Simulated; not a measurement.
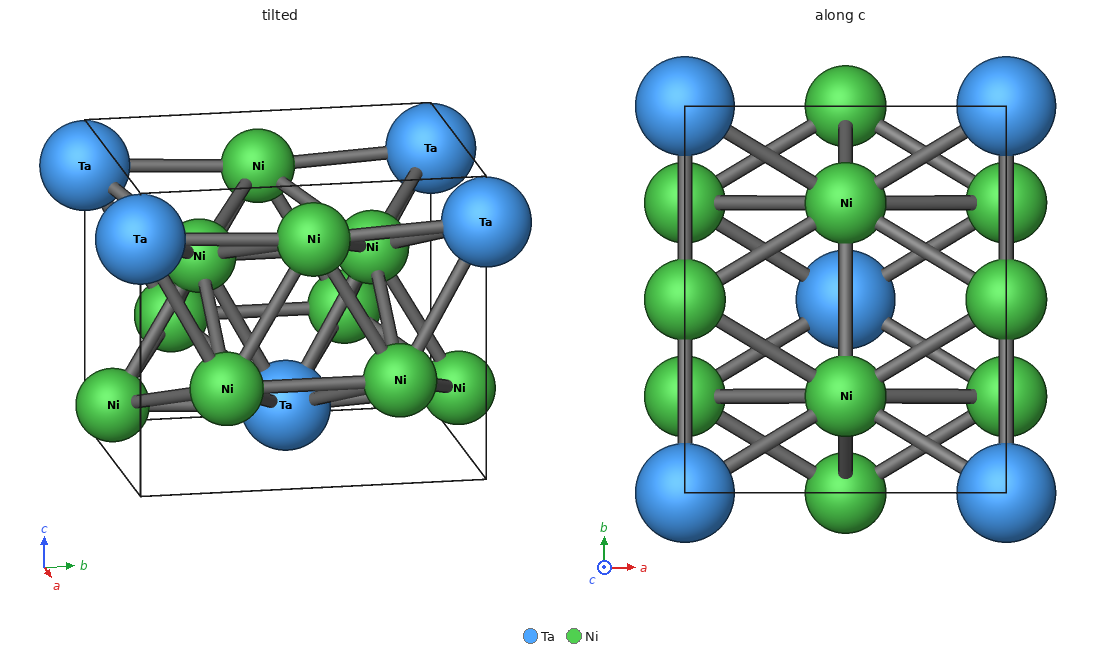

Ball-and-stick drawing of the structure, looking slightly off an axis and along the c axis. One conventional unit cell is outlined, and atoms on its boundary appear in each equivalent place. Cell: a = 4.25 Å, b = 5.12 Å, c = 4.55 Å, α = 90.00°, β = 90.00°, γ = 90.00°.

It goes back to a structure as deposited in the Crystallography Open Database. Earlier steps of the study may have refined or changed the cell and positions. The program was used for an electronic-structure calculation on it.

**Characterise what is shown.**

The stoichiometry is TaNi$_{3}$. Space group Pmmn (No. 59), lattice primitive orthorhombic. The cell comprises 2 formula units: 2 Ta, 6 Ni. Ta bonds to twelve Ni in an anticuboctahedral arrangement at about 2.6 Å. Ni is coordinated by eight Ni and four Ta in a distorted anticuboctahedral arrangement (about 2.5 to 2.7 Å to Ni, 2.6 Å to Ta). Some metal-metal contacts may not be counted. The bonds build a three-dimensional framework.

The calculation used an electronic-structure code, DFT PBEsol, scalar-relativistic, plane waves, PAW, with plane-wave cutoff 420 eV, the zone sampled with 10×8×8 points, Gaussian smearing of 0.1 eV, no spin polarisation (a spin-restricted run, not always the ground state).

**Classify it as metallic or gapped, with the value.**

No gap: in this calculation bands cross the Fermi level.

**What are the atomic charges by Bader's partition?**

Ta +1.23 e; Ni -0.41 e.

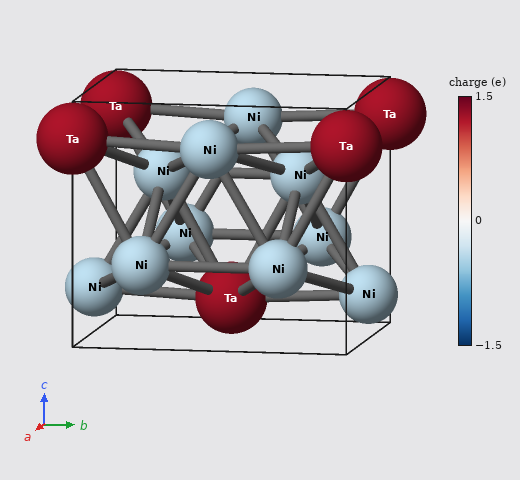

The atoms coloured by those charges. The run's cell of 8 atoms is drawn.

**Has the structure come to rest?**

No. The largest force is 0.02 eV/Å. The pressure is -9.0 GPa, so the cell would contract.

Time and hardware: the PBEsol single point behind this (8 atoms in its input) took 44 s on 4 threads of Intel Xeon 6975P-C (Granite Rapids), with a peak memory of 1.7 GiB. The command was `dft run input.yaml --threads 4 --pin off --max-ram 8192MiB --backend cpu --events-out ev --progress --plain --runs-dir out`. The host was shared, and the program was a development build.
